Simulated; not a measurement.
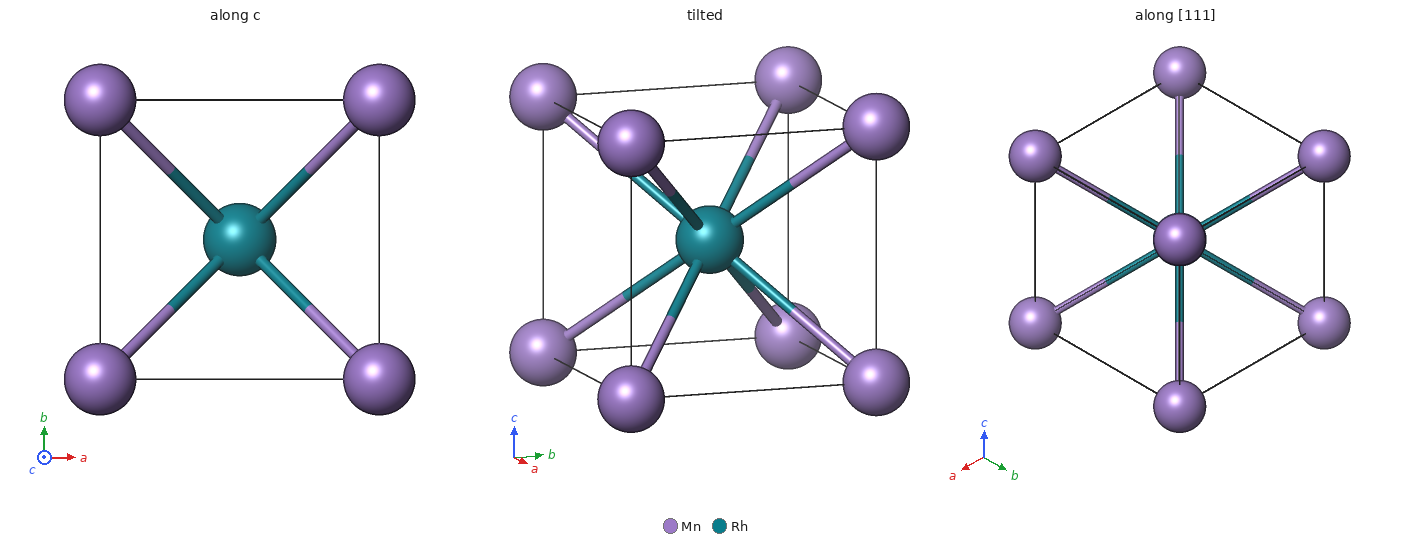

View along the c axis, slightly off an axis and along [111], drawn as a ball-and-stick model. Atoms at the boundary of the conventional unit cell (the box) are drawn once for each face, edge or corner they touch.

Pairs joined by sticks: Mn–Rh up to 2.85 Å (cut-off distances).

What ratio of elements does the structure have?

MnRh. The cell holds 1 Mn, 1 Rh, counting shared atoms by their share.

State the space group and its number.

Pm-3m (No. 221), with Mn on 1a and Rh on 1b.

To which atoms is each Rh bonded?

Each Rh has eight Mn in a cubic arrangement. Some metal-metal contacts may not be counted.

Provenance: a structure as deposited in the Crystallography Open Database. The cell was then strained or its atoms displaced on purpose. It was run through an electronic-structure code as a DFT input.

Timing: the run behind this (2 atoms in its input) took 2.1 s of wall time on one thread of Intel Xeon Platinum 8488C (Sapphire Rapids), with a peak memory of 0.4 GiB. The host was shared, and the program was a development build.
